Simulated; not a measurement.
# Ir (P-1) in the unnamed code: convergence with smearing width

Aim: find how far smearing width must go before the results for Ir settle, at r2SCAN. This setting moves, with any that are tied to it; all else stays.

All numbers are computed with the unnamed code; they aren't measurements. Logs are shortened: lines on timing, memory, paths and dates and some standing lists are left out, and cuts for length are marked.

## Step 1: The crystal as given

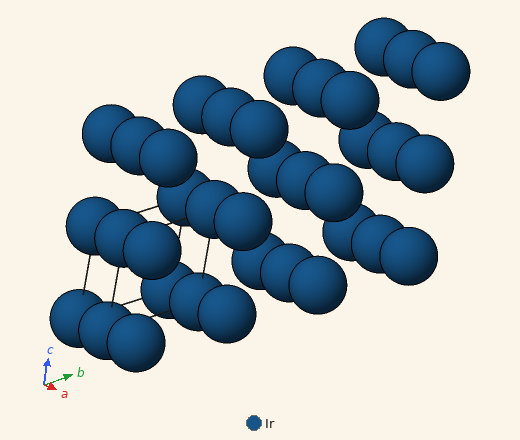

The structure, seen slightly off an axis (iridium blue).

This isn't the form of Ir at room conditions, which is fcc.

## Step 2: With smearing width 0.3 eV

input.yaml reads:

```yaml
crystal:
  lattice:
    - [0.06446927, 1.83735574, 1.75604886]
    - [1.94181314, 0.07743499, 1.74308315]
    - [2.17282487, 2.05540176, -0.15357675]
  atoms:
    - { symbol: Ir, position: [0.0, 0.0, 0.0] }
hamiltonian:
  xc: r2scan
  pseudopotentials: { kind: paw, source: jth }
kpoints:
  mp_grid: { grid: [9, 9, 8] }
scf:
  occupations: { method: cold, width: 0.3 }
output:
  forces: true
  stress: true
  eigenvalues: true
```

Potentials or basis: JTH PAW.

Run with:

```bash
> dft run input.yaml --threads 2 --pin off --max-ram 5632MiB --backend cpu --events-out ev --progress --plain --runs-dir out
```

Wall time 7.1 s (2 threads of Arm Neoverse V1, shared host); peak memory 0.42 GiB.

Results:

- Free energy: -11172.8312 eV
- Pressure: 22.6 GPa
- Band gap on the k mesh: none (metal or under the smearing width)

## Step 3: With smearing width 0.2 eV

Changes to input.yaml since step 2:

```diff
@@ -13,3 +13,3 @@
 scf:
-  occupations: { method: cold, width: 0.3 }
+  occupations: { method: cold, width: 0.2 }
 output:
```

Potentials or basis: JTH PAW.

Run with:

```bash
> dft run input.yaml --threads 2 --pin off --max-ram 5632MiB --backend cpu --events-out ev --progress --plain --runs-dir out
```

Wall time 7.1 s (2 threads of Arm Neoverse V1, shared host); peak memory 0.42 GiB.

What came out:

```yaml
Free_energy: -11172.8291 eV
Pressure: 22.5 GPa
Band_gap_on_the_k_mesh: none (metal or under the smearing width)
```

## Step 4: With smearing width 0.15 eV

Changes to input.yaml since step 3:

```diff
@@ -13,3 +13,3 @@
 scf:
-  occupations: { method: cold, width: 0.2 }
+  occupations: { method: cold, width: 0.15 }
 output:
```

Run with:

```bash
> dft run input.yaml --threads 2 --pin off --max-ram 5632MiB --backend cpu --events-out ev --progress --plain --runs-dir out
```

Run time: 7.1 s. Hardware: 2 threads of Arm Neoverse V1, shared host; peak memory 0.42 GiB.

Results:

| Property | Result |
| --- | --- |
| Free energy | -11172.8286 eV |
| Pressure | 22.5 GPa |
| Band gap on the k mesh | none (metal or under the smearing width) |

## Step 5: With smearing width 0.1 eV

Changes to input.yaml since step 4:

```diff
@@ -13,3 +13,3 @@
 scf:
-  occupations: { method: cold, width: 0.15 }
+  occupations: { method: cold, width: 0.1 }
 output:
```

Run with:

```bash
> dft run input.yaml --threads 2 --pin off --max-ram 5632MiB --backend cpu --events-out ev --progress --plain --runs-dir out
```

Wall time 6.9 s (2 threads of Arm Neoverse V1, shared host); peak memory 0.42 GiB.

Results:

* Free energy: -11172.8283 eV
* Pressure: 22.5 GPa
* Band gap on the k mesh: none (metal or under the smearing width)

## Step 6: With smearing width 0.05 eV

Changes to input.yaml since step 5:

```diff
@@ -13,3 +13,3 @@
 scf:
-  occupations: { method: cold, width: 0.1 }
+  occupations: { method: cold, width: 0.05 }
 output:
```

Potentials or basis: JTH PAW.

Run with:

```bash
> dft run input.yaml --threads 2 --pin off --max-ram 5632MiB --backend cpu --events-out ev --progress --plain --runs-dir out
```

It took 6.6 s on 2 threads of Arm Neoverse V1, shared host; peak memory 0.42 GiB.

Results (log left out):

```yaml
Free_energy: -11172.8282 eV
Pressure: 22.5 GPa
Band_gap_on_the_k_mesh: none (metal or under the smearing width)
```

## Step 7: With smearing width 0.025 eV

Changes to input.yaml since step 6:

```diff
@@ -13,3 +13,3 @@
 scf:
-  occupations: { method: cold, width: 0.05 }
+  occupations: { method: cold, width: 0.025 }
 output:
```

Run with:

```bash
> dft run input.yaml --threads 2 --pin off --max-ram 5632MiB --backend cpu --events-out ev --progress --plain --runs-dir out
```

Run time: 6.6 s. Hardware: 2 threads of Arm Neoverse V1, shared host; peak memory 0.42 GiB.

The run converged. Its results:

| Quantity | Value |
| --- | --- |
| Free energy | -11172.8283 eV |
| Pressure | 22.5 GPa |
| Band gap on the k mesh | none (metal or under the smearing width) |

## Step 8: With smearing width 0.01 eV

Changes to input.yaml since step 7:

```diff
@@ -13,3 +13,3 @@
 scf:
-  occupations: { method: cold, width: 0.025 }
+  occupations: { method: cold, width: 0.01 }
 output:
```

Run with:

```bash
> dft run input.yaml --threads 2 --pin off --max-ram 5632MiB --backend cpu --events-out ev --progress --plain --runs-dir out
```

Run time: 7 s. Hardware: 2 threads of Arm Neoverse V1, shared host; peak memory 0.41 GiB.

Results (log left out):

```
Free energy            : -11172.8283 eV
Pressure               : 22.5 GPa
Band gap on the k mesh : none (metal or under the smearing width)
```

## Step 9: With smearing width 0.005 eV

Changes to input.yaml since step 8:

```diff
@@ -13,3 +13,3 @@
 scf:
-  occupations: { method: cold, width: 0.01 }
+  occupations: { method: cold, width: 0.005 }
 output:
```

Potentials or basis: JTH PAW.

Run with:

```bash
> dft run input.yaml --threads 2 --pin off --max-ram 5632MiB --backend cpu --events-out ev --progress --plain --runs-dir out
```

Output:

```text
Warning: the checks of this Ir dataset prove no rule for summing its radial tables, as where they were carried onto another mesh than they were made on, and Gregory's rule is taken, under which a leading mesh point left out moves its sums only by what lay on the interval it spanned. That does not make them correct, and they differ from Quantum ESPRESSO's on this file; a re-export a fraction of a mesh step off can move them. hamiltonian.pseudopotentials.radial_quadrature: simpson_from_first_knot sums it by `pw.x`'s rule; on a PAW file no value gives `pw.x`'s numbers. What more to know: hamiltonian.pseudopotentials.radial_quadrature, in the input reference
Warning: RAYON_NUM_THREADS=2 ignored (pool sized by the plan → 2); use --threads N
Engine: dft, aarch64-unknown-linux-gnu
Pseudopotentials: kind: paw
Pseudopotential: Ir, paw, valence charge 15, recommended cutoff 720 eV (normal), Ir.paw
Functional definition: r2SCAN
  parameter k0 = 0.174
  parameter k1 = 0.065
  parameter a1 = 4.9479
  exchange = r2scan_x(k0 = k0, k1 = k1, a1 = a1)
  correlation = r2scan_c
Crystal: 1 atoms, lattice volume = 13.988 Å³
Basis set: ecut = 720 eV, 611 PW (Γ), exchange–correlation on 96×96×108 points (64 copies of the dense FFT grid, shifted against one another)
Bands: 12, of which v1, the nominal top of the filled ones, is band 8 counted from 1 (7 counted from 0)
Symmetry: 2 space group operations
Space group: P-1 (ITA 2), of the structure as read, at distance tolerance 2.4e-5 Å
k-points: 325 of 648
Non-local potential: Ir, projectors of the file, l = 0: 2, l = 1: 2, l = 2: 2
PAW form: soft (Blöchl's): semilocal exchange-correlation on the pseudo side does not see the compensation charge
PAW frozen core: Ir, regenerated for the run's functional (the file was generated under x = pbe(κ = 0.804, μ = 0.2195149727645171), c = pbe(β = 0.06672455060314922))
PAW one-centre angular grid: Ir, 590 points (default); XC on 160 Gauss nodes
Initial density: superposition of atomic densities (chi_scale 0.1, normalization cell)
Initial wavefunctions: pseudopotential atomic-orbital guess
Functional: x = r2scan, c = r2scan; τ floored in thin density (d = 2e-4 eV/Å³)
SCF iter   1: F=—  HF=-11173.095273 eV  |F-HF|=—  |Δ(HF+E_count)|=         —  Δρ=8.67e-2  dr2=9.96e-1  dr2_τ=4.14e-2  ethr=3.10e-3  ⟨swp⟩=8.1  Hψ=33421  notcnv=0
preconditioner: auto → none  [insulator: Δε(μ)=0.007 eV  Ē_g=13.268 eV  σ=0.005 eV  W_gap=0.60  n_scr=2 (ndim 8)  ℏωp=29.8 eV  f_vac=0.000  D(μ)=1.79/eV (n_scr^D=20)  ε∞_Penn≈6.0]
SCF iter   2: F=—  HF=-11172.817636 eV  |F-HF|=—  |Δ(HF+E_count)|=   2.78e-1  S|Δr|=    0.00e0  Δρ=1.76e-2  dr2=2.24e-2  dr2_τ=8.77e-3  ethr=3.10e-3  ⟨swp⟩=3.5  Hψ=10065  notcnv=0  defer=176
SCF iter   3: F=—  HF=-11172.828563 eV  |F-HF|=—  |Δ(HF+E_count)|=   1.09e-2  S|Δr|=    0.00e0  Δρ=8.43e-3  dr2=6.38e-3  dr2_τ=3.18e-4  ethr=1.49e-4  ⟨swp⟩=3.2  Hψ=6909  notcnv=0  defer=176
SCF iter   4: F=—  HF=-11172.828278 eV  |F-HF|=—  |Δ(HF+E_count)|=   2.85e-4  S|Δr|=    0.00e0  Δρ=1.21e-3  dr2=1.92e-4  dr2_τ=1.01e-5  ethr=4.25e-5  ⟨swp⟩=2.7  Hψ=6741  notcnv=0  defer=176
SCF iter   5: F=—  HF=-11172.828244 eV  |F-HF|=—  |Δ(HF+E_count)|=   3.31e-5  S|Δr|=    0.00e0  Δρ=3.56e-4  dr2=1.22e-5  dr2_τ=5.35e-7  ethr=1.28e-6  ⟨swp⟩=2.5  Hψ=6670  notcnv=0  defer=176
SCF iter   6: F=—  HF=-11172.828251 eV  |F-HF|=—  |Δ(HF+E_count)|=   6.93e-6  S|Δr|=    0.00e0  Δρ=1.37e-4  dr2=1.81e-6  dr2_τ=9.74e-8  ethr=8.16e-8  ⟨swp⟩=2.1  Hψ=6203  notcnv=0  defer=176
SCF iter   7: F=—  HF=-11172.828252 eV  |F-HF|=—  |Δ(HF+E_count)|=   2.12e-7  S|Δr|=    0.00e0  Δρ=4.88e-5  dr2=2.61e-7  dr2_τ=1.18e-8  ethr=1.20e-8  ⟨swp⟩=2.8  Hψ=6338  notcnv=0  defer=176
SCF iter   8: F=-11172.828252 eV  HF=-11172.828252 eV  |F-HF|=1.52e-9  |Δ(HF+E_count)|=   6.37e-8  S|Δr|=    0.00e0  Δρ=8.29e-6  dr2=5.67e-9  dr2_τ=2.48e-10  ethr=6.67e-10  ⟨swp⟩=8.3  Hψ=18057  notcnv=0
SCF 1 converged in 8 iterations: F = -11172.828252 eV  dr2 = 5.67e-9
SCF converged after 8 iterations
Stability not checked: this state was not tested for a lower state beside it, because cold or Methfessel-Paxton smearing, or corrected tetrahedra, fill the levels in a way that the test cannot read (fill_not_monotonic; see scf.lower_state_search)
Free energy (F): -11172.828252 eV
Harris-Foulkes:  -11172.828252 eV  (|F-HF|=1.52e-9)
Internal energy: -11172.828257 eV  (E = F + TS)
E sigma→0 (E₀):  -11172.828253 eV
Entropy (-TS):   0.000006 eV (0.006 meV/atom)
Fermi energy:    25.177421 eV
--- Per-component energies (eV) ---
  E_band       = 32.866452
  E_kinetic    = 264.736072
  E_local      = -759.783072  (includes V_loc(G=0)·N_el)
  E_nonlocal   = 435.958524
  E_hartree    = 229.196395
  E_xc         = -92.744370
  E_vxc        = -130.268027  (∫ρ·V_xc dr)
  E_paw        = -9316.165982  (= ΣΔE_a)
  E_vpaw       = -245.453411  (= ΣTr[D̂ρ^β])
  E_aug_tail   = 0.000046  (compensation charges beyond the density's cutoff)
  E_vtau       = 9.281897  (kinetic-family band-sum trace: ∫τ·v_τ [+ j·A + Jᵃ·Aᵃ] dr)
  E_ewald      = -1934.371244
  E_core_change = 0.345375  (= ΣΔE_core)
  E_smearing   = 0.000006  (= −TS)
  E_closure    = -0.000000  (closes the sum)
  Σ components = -11172.828252   (vs F -11172.828252, Δ=0.00e0)
--- Forces (eV/Å), atoms counted from 1 ---
  atom   1  Ir     0.00000000     0.00000000     0.00000000
  max |Σ_I F_I| component: 0.00e0 eV/Å
--- Stress (GPa, compression-positive) ---
       11.516420     -24.322751      20.399691
      -24.322748      30.843208      22.534270
       20.399707      22.534262      25.148578
  P = ⅓ Tr σ = 22.5027 GPa (225.027 kbar)
--- Band table (eV; the first three rows and the last of 325) ---
  k-point 0: bands = ["-25.5451", "-25.4799", "-25.4226", "13.7258", "19.6172", "21.3505", "21.9223", "23.9295", "25.2103", "33.1040", "39.3567", "42.6220"]
  k-point 1: bands = ["-25.6298", "-25.4947", "-25.4245", "14.2478", "19.6638", "21.2815", "21.9403", "24.1759", "25.1485", "33.1010", "39.3670", "42.0054"]
  k-point 2: bands = ["-25.8394", "-25.5223", "-25.4282", "15.4034", "20.1251", "21.1324", "21.9062", "24.9186", "25.1721", "33.0867", "37.1026", "41.7526"]
  k-point 324: bands = ["-26.6159", "-25.8257", "-25.5476", "17.3445", "19.6406", "22.4543", "23.5971", "25.6708", "29.3191", "32.9230", "34.4966", "39.8145"]
```

Run time: 7.3 s. Hardware: 2 threads of Arm Neoverse V1, shared host; peak memory 0.42 GiB.

Results:

```yaml
Free_energy: -11172.8283 eV
Pressure: 22.5 GPa
Band_gap_on_the_k_mesh: none (metal or under the smearing width)
```

## Step 10: Result

```
smearing width  energy less the tightest run, at zero smearing (meV/atom)  pressure (GPa)  SCF cycles  CPU time (s)  peak memory (GiB)
        0.3 eV                                                      -0.21           22.60           7            14               0.42
        0.2 eV                                                       0.14           22.53           7            14               0.42
       0.15 eV                                                       0.00           22.50           7            14               0.42
        0.1 eV                                                       0.04           22.50           7            13               0.42
       0.05 eV                                                       0.00           22.50           7            13               0.42
      0.025 eV                                                      -0.02           22.50           7            13               0.42
       0.01 eV                                                       0.00           22.50           7            14               0.41
      0.005 eV                                                       0.00           22.50           8            14               0.42
```

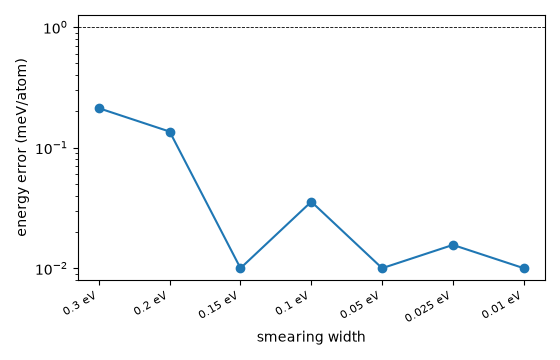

Size of the energy error against the tightest run, which is left out; errors under 0.01 meV/atom are drawn at 0.01, and the dashed line marks 1 meV/atom.

Against the tightest run, the energy stays within 1 meV/atom from 0.3 eV on; the pressure stays within 0.1 GPa from 0.3 eV on. Narrower smearing needs a denser k mesh, so at a fixed mesh the narrowest width isn't the most accurate. The tightest run that finished is the yardstick and may itself not be fully converged.

Caveats: so large a pressure means that the cell lies far from this level's equilibrium, or that cutoff or potentials fall short.
